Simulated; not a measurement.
Misses of the computed equilibrium volume against measured values for 7 crystals, in order of the measured value (9.34 to 33.71 Å³/atom). Calculated with an electronic-structure code for static lattices; spin-orbit coupling is off unless named.

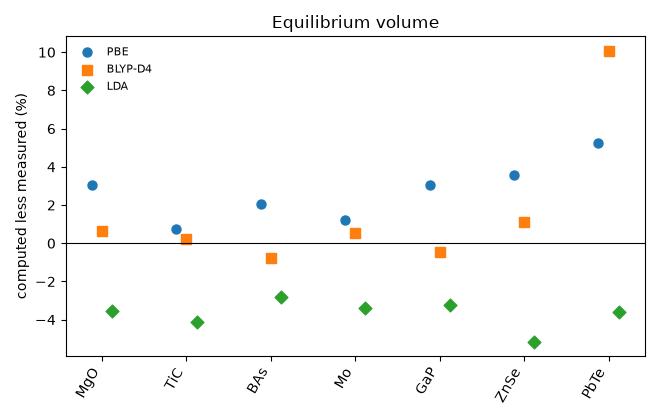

Q: Which level lies closest to the measurements, and where is the worst miss?

A: BLYP-D4 lies closest. Mean absolute errors: BLYP-D4 2.0, PBE 2.7, LDA 3.7 %; mean signed errors: PBE +2.7, BLYP-D4 +1.6, LDA -3.7. The worst miss is BLYP-D4 on PbTe (+10.1). Measured values as reported or quoted in pmc:9320402, doi:10.3390/ma15145002; pmc:10701875, doi:10.1021/acsomega.3c06502; pmc:10995952, doi:10.1021/acs.cgd.3c01337; arxiv:1906.04101; arxiv:1807.05012; pmc:8230697, doi:10.3390/ma14123222; pmc:5456621, doi:10.3390/ma9100834.

Timing: 21 timed runs behind this needed 11 s to 3 min of wall time each (median 29 s), on one thread of various AMD EPYC, Arm Neoverse and Intel Xeon processors. The hosts were shared, so the times are rough. The program was a development build.
